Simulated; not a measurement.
System: MnSn₂, space group I4/mcm (No. 140).

Starting cell:
```yaml
crystal:
  lattice:
    - [-3.32300, 3.32300, 2.71250]
    - [3.32300, -3.32300, 2.71250]
    - [3.32300, 3.32300, -2.71250]
  atoms:
    - { symbol: Mn, position: [0.75000, 0.75000, 0.00000] }
    - { symbol: Mn, position: [0.25000, 0.25000, 0.00000] }
    - { symbol: Sn, position: [0.15900, 0.65900, 0.81800] }
    - { symbol: Sn, position: [0.65900, 0.84100, 0.50000] }
    - { symbol: Sn, position: [0.84100, 0.34100, 0.18200] }
    - { symbol: Sn, position: [0.34100, 0.15900, 0.50000] }
```

Calculation: several magnetic starts of one crystal ranked with cell and atoms relaxed in each order, signs over the magnetic atoms (u up, d down); plane-wave DFT of a periodic cell. Level: PBE.

cell charge 0 e; exact exchange fraction 0; dispersion correction none; potentials PAW default; wave cutoff 420 eV; k mesh 8x8x8; occupation rule Gaussian; occupation width 0.1 eV.

Key: 1 = non-magnetic; 2 = ferromagnetic; 3 = antiferromagnetic (signs ud).

Predict the energy above the lowest of each magnetic start.

Among these starts the lowest is no. 2; the next, no. 3, is 28 meV/atom higher. In rising order: no. 2 (0), no. 3 (28), no. 1 (120), in meV/atom. The largest site moment, in μB, is 0.000 for no. 1, 2.480 for no. 2 and 3.035 for no. 3. The final order is non-magnetic for no. 1, ferromagnetic for no. 2 and antiferromagnetic for no. 3.

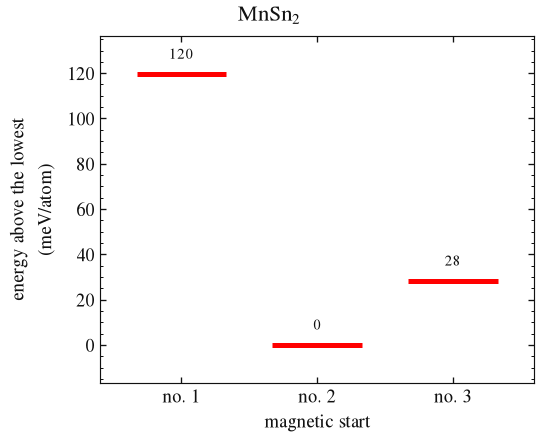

Cost: 3 timed runs behind this (PBE cell relaxation; inputs of 6 atoms) needed 2.5 to 13 min of wall time each, on one thread of Arm Neoverse V1. Launch command: `dft run input.yaml --threads 1 --pin off --max-ram 2560MiB --backend cpu --events-out ev --progress --plain --runs-dir out`. The hosts were shared, so the times are rough. The program was a development build.
